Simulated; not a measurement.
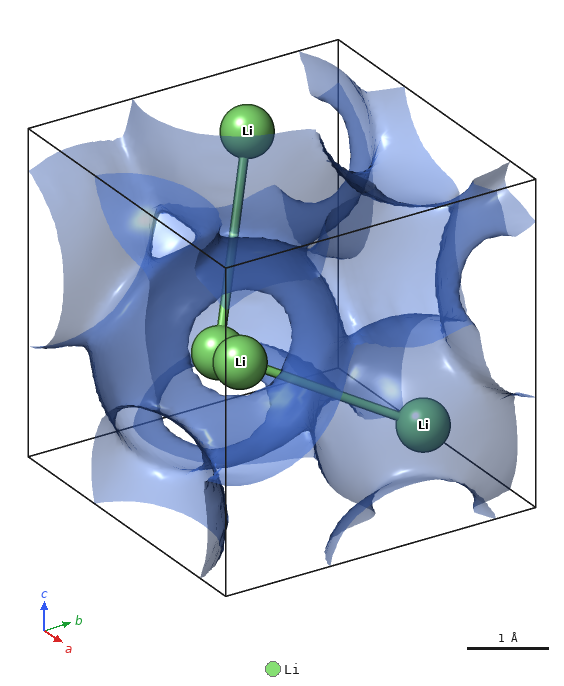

Figure 1: Li. Isosurface of the electron localisation function at 0.55 (blue), seen at an oblique angle. Only the valence region is drawn (cores and ρ < 0.01 e/Å³ removed). Sticks mark near contacts.

Space group P2₁3; a cell that goes back to a database of computed crystals (as listed there, or changed since), not necessarily the ambient phase.

Level of theory: Kohn-Sham DFT of a periodic cell, PBE, built-in PAW.

**Where are the electrons localised?**

The ELF exceeds this value in one network that runs through the whole crystal, counted in one cell of 4 atoms. Regions shared between cells count once. There are no localised bonds or lone pairs at this value. Along the contacts the grid gives the following. Li–Li (2.78 Å): the ELF is about 0.45 at the midpoint.

**Metal or insulator at this level of theory?**

It is gapless in this calculation (a metal or semimetal).

The PBE single point behind this (4 atoms in its input) needed 1.3 s (wall time) on 2 threads of Arm Neoverse V2, with a peak memory of 0.32 GiB. The host was shared with other jobs. The program was a development build.
